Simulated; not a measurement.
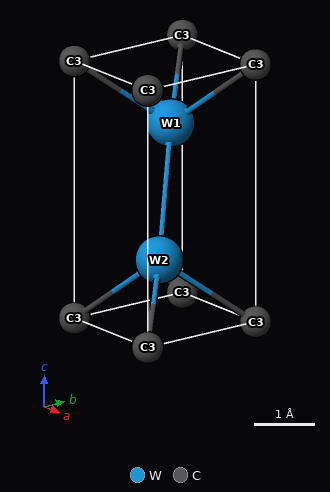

Fig. 1: The input geometry of the first run (ball-and-stick view of the cell of the calculation, seen slightly off an axis; atoms are numbered from 1 in the order of the input).

# W2C: a failed or faulty run and its cure

System: W2C (P-3m1, 3 atoms in the cell).
Method of the first run: DFT, PBE, plane waves, PAW, no spin polarisation.

The structure derives from a Materials Project entry. The run did not end well. Text and figures count atoms from 1; the logs count them from 0 in places.

**Input, the first run**
```yaml
crystal:
  lattice:
    - [3.0860712803, 0.0, 0.0]
    - [-1.5430356401, 2.6726161265, 0.0]
    - [0.0, 0.0, 4.4221437142]
  atoms:
    - { symbol: W, position: [0.33333333, 0.66666667, 0.7306238667] }
    - { symbol: W, position: [0.66666667, 0.33333333, 0.2693761333] }
    - { symbol: C, position: [0.0, 0.0, 0.0] }
basis:
  ecutwfc: 420
kpoints:
  mp_grid: { grid: [15, 15, 10] }
hamiltonian:
  xc: pbe
scf:
  occupations: { method: gaussian, width: 0.1 }
  max_iter: 2
output:
  forces: true
  eigenvalues: true
  stress: true
```

Command:
```bash
dft run input.yaml --threads 1 --pin off --max-ram 1331MiB --backend cpu --events-out ev --progress --plain --runs-dir out
```

Hardware: 1 thread of an x86-64 CPU, shared host.

**Output, shortened to warnings, some set-up lines, iterations and results (the first run)**
```
Error: did not converge after 2 iterations: dr2 = 3.28e-3 (threshold 1.00e-7), under the density mixer `msr1`, which `scf.mixing.algorithm: auto` chose by the deck's other keys (type `scf.mixing.algorithm: msr1` to keep it); raise `scf.max_iter`, which need not help a stalled SCF, or adjust the mixing (`scf.mixing`) or, under a smearing, its width (`scf.occupations.width`, in either direction: …
Basis set: ecut = 420 eV, 699 PW (Γ), exchange–correlation on 48×48×60 points (8 copies of the dense FFT grid, shifted against one another)
Symmetry: 12 space group operations
k-points: 238 of 2250
Initial density: superposition of atomic densities (neutral atoms: chi_scale 0, normalization atom), corrected by the library's trained network
[...]
SCF iter   1: F=—  HF=-21020.111682 eV  |F-HF|=—  |Δ(HF+E_count)|=         —  Δρ=6.17e-3  dr2=8.80e-3  ethr=1.77e-3  ⟨swp⟩=4.0  Hψ=75724  notcnv=0
SCF iter   2: F=—  HF=-21020.111146 eV  |F-HF|=—  |Δ(HF+E_count)|=   5.36e-4  Δρ=3.63e-3  dr2=3.28e-3  ethr=2.75e-5  ⟨swp⟩=3.1  Hψ=29259  notcnv=0
Error: did not converge after 2 iterations: dr2 = 3.28e-3 (threshold 1.00e-7), under the density mixer `msr1`, which `scf.mixing.algorithm: auto` chose by the deck's other keys (type `scf.mixing.algorithm: msr1` to keep it); raise `scf.max_iter`, which need not help a stalled SCF, or adjust the …
```

### Diagnose this run and give a change of the input that cures it.

A setting was made wrong on purpose: too few SCF iterations. The cap is below what the field needs. The run did not converge: “did not converge after 2 iterations: dr2 = 3.28e-3 (threshold 1.00e-7), under the density mixer `msr1`, which `scf.mixing.algorithm: auto` chose by the deck's other keys (type `scf.mixing.algorithm: msr1` to keep it) …” Its last values aren't those of a finished run.

A run of the same system that converges differs from this input as follows (lines with − go, lines with + come):
```diff
-  max_iter: 2
```

**Output, shortened to warnings, some set-up lines, iterations and results (the second run)**
```
Basis set: ecut = 420 eV, 699 PW (Γ), exchange–correlation on 48×48×60 points (8 copies of the dense FFT grid, shifted against one another)
Symmetry: 12 space group operations
k-points: 238 of 2250
Initial density: superposition of atomic densities (neutral atoms: chi_scale 0, normalization atom), corrected by the library's trained network
[...]
SCF iter   1: F=—  HF=-21020.111749 eV  |F-HF|=—  |Δ(HF+E_count)|=         —  Δρ=6.20e-3  dr2=8.96e-3  ethr=1.77e-3  ⟨swp⟩=5.1  Hψ=49109  notcnv=0  defer=14
SCF iter   2: F=—  HF=-21020.111154 eV  |F-HF|=—  |Δ(HF+E_count)|=   5.95e-4  Δρ=3.62e-3  dr2=3.23e-3  ethr=2.80e-5  ⟨swp⟩=1.0  Hψ=7616  notcnv=0  defer=14
SCF iter   3: F=—  HF=-21020.110921 eV  |F-HF|=—  |Δ(HF+E_count)|=   2.33e-4  Δρ=2.83e-4  dr2=2.62e-5  ethr=1.01e-5  ⟨swp⟩=2.0  Hψ=6876  notcnv=0  defer=14
SCF iter   4: F=—  HF=-21020.110910 eV  |F-HF|=—  |Δ(HF+E_count)|=   1.05e-5  Δρ=1.12e-4  dr2=1.40e-5  ethr=8.19e-8  ⟨swp⟩=2.1  Hψ=8161  notcnv=0  defer=14
SCF iter   5: F=—  HF=-21020.110907 eV  |F-HF|=—  |Δ(HF+E_count)|=   3.52e-6  Δρ=3.68e-5  dr2=2.94e-7  ethr=4.36e-8  ⟨swp⟩=2.0  Hψ=7070  notcnv=0  defer=14
SCF iter   6: F=-21020.110907 eV  HF=-21020.110907 eV  |F-HF|=8.00e-10  |Δ(HF+E_count)|=   5.58e-8  Δρ=5.59e-6  dr2=4.90e-9  ethr=3.13e-10  ⟨swp⟩=8.7  Hψ=23760  notcnv=0
SCF 1 converged in 6 iterations: F = -21020.110907 eV  dr2 = 4.90e-9
SCF converged after 6 iterations
Free energy (F): -21020.110907 eV
Harris-Foulkes:  -21020.110907 eV  (|F-HF|=8.00e-10)
Internal energy: -21020.104910 eV  (E = F + TS)
E sigma→0 (E₀):  -21020.107908 eV
Entropy (-TS):   -0.005997 eV (-1.999 meV/atom)
Fermi energy:    22.451614 eV
--- Per-component energies (eV) ---
  E_band       = -135.405269
  E_kinetic    = 995.658274
  E_local      = -1267.754902  (includes V_loc(G=0)·N_el)
  E_nonlocal   = 27.385037
  E_hartree    = 453.224128
  E_xc         = -584.374147
  E_vxc        = -540.405708  (∫ρ·V_xc dr)
  E_paw        = -17224.219804  (= ΣΔE_a)
  E_vpaw       = -256.736012  (= ΣTr[D̂ρ^β])
  E_aug_tail   = -0.000141  (compensation charges beyond the density's cutoff)
  E_ewald      = -3420.023356
  E_smearing   = -0.005997  (= −TS)
  E_closure    = -0.000000  (closes the sum)
  Σ components = -21020.110907   (vs F -21020.110907, Δ=0.00e0)
--- Forces (eV/Å), atoms counted from 1 ---
  atom   1  W     -0.00000000    -0.00000000     2.69873410
  atom   2  W      0.00000000     0.00000000    -2.69873410
  atom   3  C      0.00000000     0.00000000     0.00000000
  max |Σ_I F_I| component: 3.70e-17 eV/Å
--- Stress (GPa, compression-positive) ---
        4.252888      -0.000000       0.000000
       -0.000000       4.252888      -0.000000
        0.000000      -0.000000      31.702148
  P = ⅓ Tr σ = 13.4026 GPa (134.026 kbar)
```

**The two runs side by side**

| quantity | the first run | the second run |
| --- | --- | --- |
| outcome | not converged | converged |
| free energy per atom (eV) | – | −7006.7036 |
| gap on the mesh (eV) | – | 0.00 |
| pressure (GPa) | – | 13.40 |
| volume per atom (Å³) | – | 12.16 |
| largest force (eV/Å) | – | 2.699 |
| SCF iterations | – | 6 |
| irreducible k-points | – | 238 |
| plane waves at Γ | – | 699 |
| wall time (shared host) | 16 s | 21 s |

Notes on the second run: Spin–orbit coupling is left out, which matters for W.
